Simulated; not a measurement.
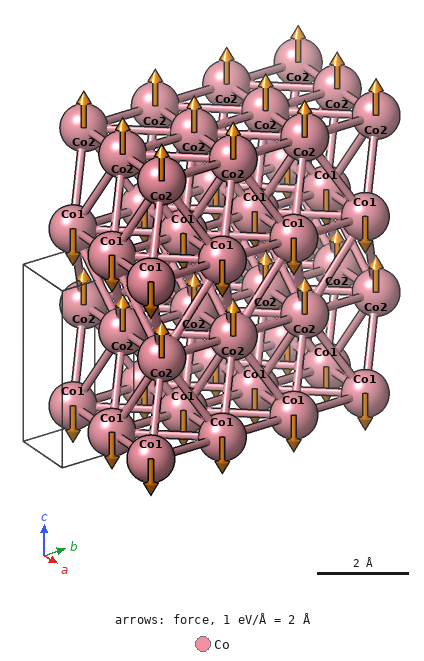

Starting geometry of solid Co (set up in P-3m1) (coarse preliminary run) with the computed forces as orange arrows. The picture is a ball-and-stick view of the cell of the calculation, repeated 3 × 4 × 2 with one cell outlined, seen slightly off an axis.

The calculation used DFT PBEsol, scalar-relativistic, plane waves, PAW. Settings: plane-wave cutoff 420 eV; k-point mesh 12 × 12 × 6; occupations gaussian; smearing width 0.1 eV; collinear spin; cell and atoms relaxed; force threshold 0.05 eV/Å; at most 80 steps.

Is this structure relaxed? If not, where do the atoms go?

Answer. It isn't relaxed: the largest force vector, on Co atoms, is 0.43 eV/Å. The atoms end up moving mostly along the starting forces (cosine between the two patterns 1.00). The energy falls by 51.9 meV per cell of the calculation in 3 accepted moves (4 points after the start). Largest force component: 0.43 eV/Å at the start, 0.0011 eV/Å at the end. The pressure goes from −8.81 to −0.17 GPa. At 1 point the geometry stayed and the basis and grid were re-selected for the new cell (energy shift of 1.0 meV per cell of the calculation at most each time). The largest moves relative to the cell, 0.039 Å, are those of Co1 and Co2. Co1 goes along −c. Cell: a = b 2.487 → 2.457 Å (−1.2 %), c 4.063 → 3.963 Å (−2.5 %). Volume −4.8 %. Among the contacts that change: Co1–Co2 2.554 → 2.437 Å, Co1–Co1 2.487 → 2.457 Å, Co1–Co2 (another image) 2.423 → 2.437 Å. The space group (tolerance 0.01 Å) goes from P-3m1 (No. 164) to P6_3/mmc (No. 194). Cost: 2.2 min on 1 thread of Intel(R) Xeon(R) Processor @ 2.50GHz (Skylake/Cascade Lake), with other jobs on the host, peak memory 0.4 GiB.
